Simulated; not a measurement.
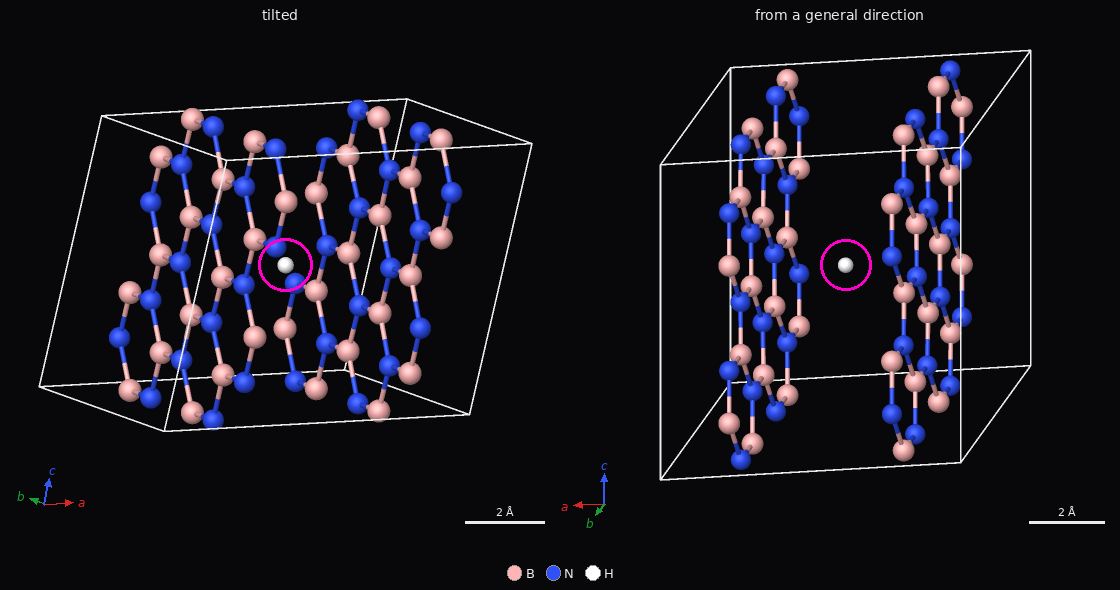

View slightly off an axis and from a general direction, drawn as a ball-and-stick model. Atoms at the boundary of the supercell (the box) are drawn once for each face, edge or corner they touch. The host is BN, in a cell of 48 sites, and the cell is neutral. A ring marks the defect's site.

Spot the defect.

An interstitial hydrogen atom. It has no bonds drawn to it.

Run with DFT PBE, scalar-relativistic, plane waves, PAW and these settings: 420 eV cutoff, the zone sampled with 2×2×2 points, Gaussian smearing of 0.01 eV, collinear spins.

Does the defective cell carry a moment?

Yes, a net moment of 1.0 μB per cell in this solution.

The atoms were relaxed in the host's cell with DFT PBE, scalar-relativistic, plane waves, PAW.

The PBE relaxation behind this (49 atoms in its input) took 36 s of wall time on 4 threads of Intel Xeon 6975P-C (Granite Rapids), with a peak memory of 2 GiB. The machine was shared, so the time is rough. The program was a development build.
